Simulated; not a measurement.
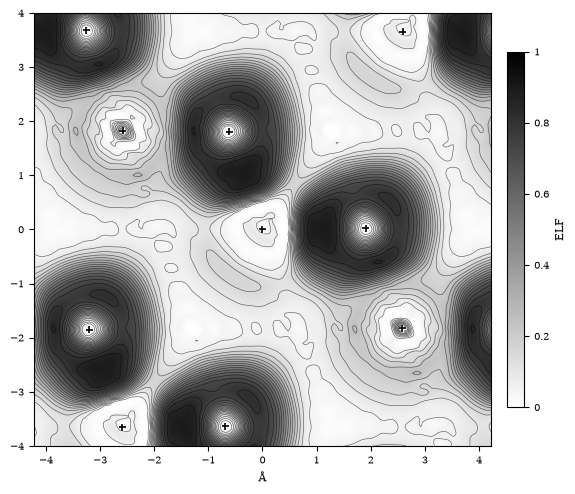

The ELF on a plane through atoms (crosses mark nuclei in the plane).

Computed with an electronic-structure code, DFT PBE, scalar-relativistic, plane waves, PAW.

Candidates:
A. AlGaN$_{2}$, a = 7.75 Å, b = 7.75 Å, c = 7.75 Å, α = 109.37°, β = 109.37°, γ = 109.68°. Space group P-4m2; a structure from a database of computed crystals, not necessarily the ambient phase.
B. Al$_{8}$ZnGa$_{7}$N$_{16}$ (cell charge +1, with a compensating background) (cell with a defect), a = 7.75 Å, b = 7.75 Å, c = 7.75 Å, α = 109.37°, β = 109.37°, γ = 109.68°. 

Q: Which candidate gave the map?

A: Candidate A: AlGaN$_{2}$ on the (010) plane of the calculation cell, which holds Al, Ga and N. Al–N (1.91 Å): the ELF peaks at about 0.90 between the atoms, as expected for a polar covalent bond. Ga–N (1.97 Å): the ELF peaks at about 0.85 in the valence shell of N, 0.7 Å from its nucleus, and is about 0.50 at the midpoint.

Wall-clock times with 32 atoms in the input: PBE single point, 12 s on 4 threads of Arm Neoverse N1; PBE relaxation, 33 s on 4 threads of Arm Neoverse V1. This isn't a like-for-like benchmark. The hosts were shared, and the program was a development build.
